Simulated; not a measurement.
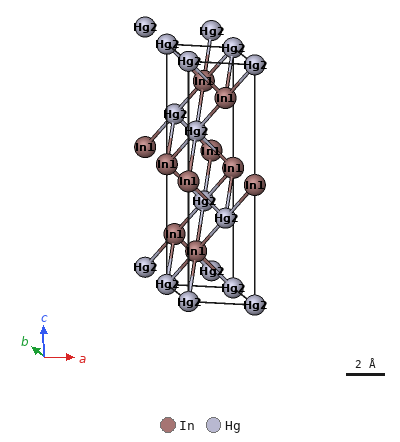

Figure 1. The structure as given in the input (ball-and-stick view of the cell 3 times as large as that of the calculation, set on its symmetry axes, repeated 1 × 2 × 1, seen slightly off an axis; atoms are numbered from 1 in the order of the input).

## InHg: a failed or faulty run and its cure

System: InHg (R-3m, 2 atoms in the cell, total charge +4).
Method of the first run: DFT, PBE, all-electron LAPW, no spin polarisation.

The structure derives from an entry of the Crystallography Open Database. Some settings of this run were made unusual or wrong on purpose. Text and figures count atoms from 1; the logs count them from 0 in places.

**Input file, the first run**
```yaml
crystal:
  lattice:
    - [1.8095042872, 1.0447177874, 4.447090966]
    - [-1.8095042872, 1.0447177874, 4.447090966]
    - [0.0, -2.0894355747, 4.447090966]
  atoms:
    - { symbol: In, position: [0.5, 0.5, 0.5] }
    - { symbol: Hg, position: [0.0, 0.0, 0.0] }
kpoints:
  mp_grid: { grid: [11, 11, 11] }
scf:
  occupations: { method: fermi_dirac, width: 0.05 }
  max_iter: 80
hamiltonian:
  xc: pbe
  pseudopotentials: { kind: all_electron, lapw: { basis_error: 0.001 } }
output:
  forces: true
  stress: true
  eigenvalues: true
total_charge: 4
```

Launched with:
```bash
dft run input.yaml --threads 1 --pin off --max-ram 2048MiB --backend cpu --events-out ev --progress --plain --runs-dir out
```

Hardware: 1 thread of Arm Neoverse V1, 24 GiB of memory available, shared host.

**Output, shortened to warnings, some set-up lines, iterations and results (the first run)**
```
Basis set: ecut = 213.99167051695838 eV, 371 PW (Γ), FFT grids on a1−a3, a2−a3, a3, exchange–correlation at level 2
Symmetry: 12 space group operations
k-points: 146 of 1331
Initial density: superposition of atomic densities (chi_scale 0.1, normalization cell, long waves kept (reshape's long-wave potential 0.00 eV rms))
[...]
SCF iter   1: F=—  HF=-694060.617559 eV  |F-HF|=—  |Δ(HF+E_count)|=         —  Δρ=8.60e-2  dr2=8.42e0  ethr=1.65e-2  ⟨swp⟩=2.0  Hψ=28398  notcnv=0
SCF iter   2: F=—  HF=-694123.589182 eV  |F-HF|=—  |Δ(HF+E_count)|=    6.30e1  Δρ=1.50e-1  dr2=3.15e1  ethr=1.65e-2  ⟨swp⟩=3.8  Hψ=15922  notcnv=0  defer=2  recentre
SCF iter   3: F=—  HF=-693937.397836 eV  |F-HF|=—  |Δ(HF+E_count)|=    1.86e2  Δρ=7.06e-2  dr2=5.63e0  ethr=1.65e-2  ⟨swp⟩=3.0  Hψ=15491  notcnv=0
SCF iter   4: F=—  HF=-693933.842711 eV  |F-HF|=—  |Δ(HF+E_count)|=         —  Δρ=6.11e-2  dr2=4.44e0  ethr=1.10e-2  ⟨swp⟩=2.0  Hψ=12264  notcnv=0
SCF iter   5: F=—  HF=-693931.897865 eV  |F-HF|=—  |Δ(HF+E_count)|=    1.94e0  Δρ=4.58e-2  dr2=2.60e0  ethr=8.70e-3  ⟨swp⟩=2.0  Hψ=12265  notcnv=0
SCF iter   6: F=—  HF=-693929.620662 eV  |F-HF|=—  |Δ(HF+E_count)|=    2.28e0  Δρ=2.04e-2  dr2=5.16e-1  ethr=5.09e-3  ⟨swp⟩=2.9  Hψ=13209  notcnv=0
SCF iter   7: F=—  HF=-693929.126846 eV  |F-HF|=—  |Δ(HF+E_count)|=   4.94e-1  Δρ=5.28e-3  dr2=3.02e-2  ethr=5.92e-5  ⟨swp⟩=2.0  Hψ=23517  notcnv=0
SCF iter   8: F=—  HF=-693929.095082 eV  |F-HF|=—  |Δ(HF+E_count)|=   3.18e-2  Δρ=6.29e-4  dr2=5.07e-4  ethr=5.92e-5  ⟨swp⟩=2.0  Hψ=13957  notcnv=0
SCF iter   9: F=—  HF=-693929.095409 eV  |F-HF|=—  |Δ(HF+E_count)|=   3.27e-4  Δρ=4.69e-4  dr2=3.26e-4  ethr=9.95e-7  ⟨swp⟩=3.0  Hψ=13682  notcnv=0
SCF iter  10: F=—  HF=-693929.095187 eV  |F-HF|=—  |Δ(HF+E_count)|=   2.22e-4  Δρ=5.22e-5  dr2=2.32e-6  ethr=6.40e-7  ⟨swp⟩=2.0  Hψ=13247  notcnv=0
SCF iter  11: F=—  HF=-693929.095184 eV  |F-HF|=—  |Δ(HF+E_count)|=   2.95e-6  Δρ=2.08e-5  dr2=7.08e-7  ethr=4.54e-9  ⟨swp⟩=3.0  Hψ=14055  notcnv=0
SCF iter  12: F=—  HF=-693929.095183 eV  |F-HF|=—  |Δ(HF+E_count)|=   5.07e-7  Δρ=6.78e-6  dr2=8.06e-8  ethr=1.39e-9  ⟨swp⟩=2.0  Hψ=13247  notcnv=0
SCF iter  13: F=-693929.095183 eV  HF=-693929.095183 eV  |F-HF|=0.00e0  |Δ(HF+E_count)|=   5.18e-8  Δρ=3.46e-7  dr2=8.54e-11  ethr=1.58e-10  ⟨swp⟩=2.0  Hψ=13247  notcnv=0
SCF 1 converged in 13 iterations: F = -693929.095183 eV  dr2 = 8.54e-11
SCF converged after 13 iterations
Free energy (F): -693929.095183 eV
Harris-Foulkes:  -693929.095183 eV  (|F-HF|=0.00e0)
Internal energy: -693929.089677 eV  (E = F + TS)
E sigma→0 (E₀):  -693929.092430 eV
Entropy (-TS):   -0.005506 eV (-2.753 meV/atom)
Fermi energy:    10.925052 eV
--- Per-component energies (eV) ---
  E_band       = -2027.312749
  E_kinetic    = 778538.410078
  E_xc         = -14446.466564
  E_electrostatic = -1458021.033191  (all electrons and nuclei)
  E_smearing   = -0.005506  (= −TS)
  E_closure    = 0.000000  (closes the sum)
  E_deformation_potential = 80.671436  (in the stress; not in F)
  E_atoms      = -693873.098572  (free atoms, spherical and without spin; not in F)
  Σ components = -693929.095183   (vs F -693929.095183, Δ=0.00e0)
  Basis errors (estimates in eV, not in F): energy 3.6e-4 per atom: plane waves 3.1e-4 (1.6e-4 summed), levels above the bands 2.0e-94, relativity 5.0e-8, radial functions 4.5e-5, core shells 3.8e-7; eigenvalues (radial functions only) 1.3e-6; not estimated: angular momenta, meshes, grids; target …
--- Forces (eV/Å), atoms counted from 1 ---
  atom   1  In    -0.00000000     0.00000000    -0.00000000
  atom   2  Hg    -0.00000000     0.00000000    -0.00000000
  max |Σ_I F_I| component: 3.29e-31 eV/Å
--- Stress (GPa, compression-positive) ---
       15.811151      -0.000000       0.000000
       -0.000000      15.811151       0.000000
        0.000000       0.000000      24.147125
  P = ⅓ Tr σ = 18.5898 GPa (185.898 kbar)
```

**Diagnose this run and give a change of the input that cures it.**

A setting was made wrong on purpose: a charge that the system can't hold (`total_charge`). The cell cannot bind or give up so many electrons; the background charge dominates. The program still converged, but the numbers can't be taken as results for the intended system.

A run of the same system that converges differs from this input as follows (lines with − go, lines with + come):
```diff
-  max_iter: 80
-total_charge: 4
```

**Output, shortened to warnings, some set-up lines, iterations and results (the second run)**
```
Basis set: ecut = 213.99167051695838 eV, 371 PW (Γ), FFT grids on a1−a3, a2−a3, a3, exchange–correlation at level 2
Symmetry: 12 space group operations
k-points: 146 of 1331
Initial density: superposition of atomic densities (chi_scale 0.1, normalization cell, long waves kept (reshape's long-wave potential 0.00 eV rms))
[...]
SCF iter   1: F=—  HF=-693875.957235 eV  |F-HF|=—  |Δ(HF+E_count)|=         —  Δρ=1.17e-2  dr2=1.07e-1  ethr=1.94e-4  ⟨swp⟩=3.0  Hψ=30500  notcnv=0
SCF iter   2: F=—  HF=-693875.946518 eV  |F-HF|=—  |Δ(HF+E_count)|=   1.07e-2  Δρ=2.03e-3  dr2=1.41e-3  ethr=2.57e-6  ⟨swp⟩=2.0  Hψ=25570  notcnv=0
SCF iter   3: F=—  HF=-693875.821151 eV  |F-HF|=—  |Δ(HF+E_count)|=   1.25e-1  Δρ=2.09e-3  dr2=2.35e-3  ethr=2.57e-6  ⟨swp⟩=3.0  Hψ=16454  notcnv=0
SCF iter   4: F=—  HF=-693875.816166 eV  |F-HF|=—  |Δ(HF+E_count)|=   4.99e-3  Δρ=7.21e-4  dr2=2.74e-4  ethr=2.57e-6  ⟨swp⟩=2.5  Hψ=13905  notcnv=0
SCF iter   5: F=—  HF=-693875.816128 eV  |F-HF|=—  |Δ(HF+E_count)|=   3.80e-5  Δρ=2.12e-4  dr2=2.07e-5  ethr=4.99e-7  ⟨swp⟩=2.5  Hψ=13936  notcnv=0
SCF iter   6: F=—  HF=-693875.816160 eV  |F-HF|=—  |Δ(HF+E_count)|=   3.18e-5  Δρ=3.65e-5  dr2=6.05e-7  ethr=3.76e-8  ⟨swp⟩=3.0  Hψ=14263  notcnv=0
SCF iter   7: F=—  HF=-693875.816159 eV  |F-HF|=—  |Δ(HF+E_count)|=   1.24e-6  Δρ=1.82e-5  dr2=1.45e-7  ethr=1.10e-9  ⟨swp⟩=3.0  Hψ=14104  notcnv=0
SCF iter   8: F=-693875.816159 eV  HF=-693875.816159 eV  |F-HF|=5.01e-9  |Δ(HF+E_count)|=   1.67e-7  Δρ=3.37e-6  dr2=5.41e-9  ethr=2.63e-10  ⟨swp⟩=3.0  Hψ=14242  notcnv=0
SCF 1 converged in 8 iterations: F = -693875.816159 eV  dr2 = 5.41e-9
SCF converged after 8 iterations
Free energy (F): -693875.816159 eV
Harris-Foulkes:  -693875.816159 eV  (|F-HF|=5.01e-9)
Internal energy: -693875.808846 eV  (E = F + TS)
E sigma→0 (E₀):  -693875.812503 eV
Entropy (-TS):   -0.007313 eV (-3.656 meV/atom)
Fermi energy:    15.505406 eV
--- Per-component energies (eV) ---
  E_band       = -1976.318862
  E_kinetic    = 778720.621581
  E_xc         = -14488.617909
  E_electrostatic = -1458107.812519  (all electrons and nuclei)
  E_smearing   = -0.007313  (= −TS)
  E_closure    = 0.000000  (closes the sum)
  E_atoms      = -693873.098572  (free atoms, spherical and without spin; not in F)
  Σ components = -693875.816159   (vs F -693875.816159, Δ=0.00e0)
  Basis errors (estimates in eV, not in F): energy 3.1e-4 per atom: plane waves 3.0e-4 (1.6e-4 summed), levels above the bands 5.5e-71, relativity 4.5e-8, radial functions 1.9e-5, core shells 3.9e-7; eigenvalues (radial functions only) 2.3e-6; not estimated: angular momenta, meshes, grids; target …
--- Forces (eV/Å), atoms counted from 1 ---
  atom   1  In    -0.00000000     0.00000000     0.00000000
  atom   2  Hg    -0.00000000     0.00000000     0.00000000
  max |Σ_I F_I| component: 4.60e-31 eV/Å
--- Stress (GPa, compression-positive) ---
        2.636459      -0.000000       0.000000
       -0.000000       2.636459       0.000000
        0.000000       0.000000       2.848925
  P = ⅓ Tr σ = 2.7073 GPa (27.073 kbar)
```

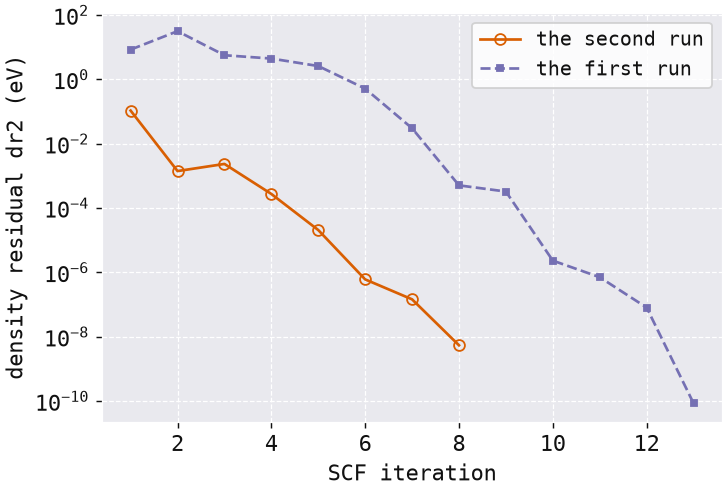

Figure 2. Convergence of the two runs: density residual dr2 against the SCF iteration. The second run takes 8 iterations in all, and the first run takes 13.

**The two runs side by side**

| quantity | the first run | the second run |
| --- | --- | --- |
| outcome | converged | converged |
| free energy per atom (eV) | −346964.5476 | −346937.9081 |
| energy per atom, smearing taken to zero (eV) | −346964.5462 | −346937.9063 |
| pressure (GPa) | 18.59 | 2.71 |
| largest force (eV/Å) | 0.000 | 0.000 |
| SCF iterations | 13 | 8 |
| irreducible k-points | 146 | 146 |
| plane waves at Γ | 371 | 371 |
| wall time (shared host) | 64 s | 51 s |

The total energies belong to different systems, so their difference says nothing on which is more stable or more accurate. The pressure goes from 18.59 to 2.71 GPa. A charged cell is computed with a uniform neutralising background, so its energy and pressure depend on the cell and aren't those of a real crystal. The SCF takes 8 iterations against 13.

Notes on the second run: Spin–orbit coupling is left out, which matters for Hg.
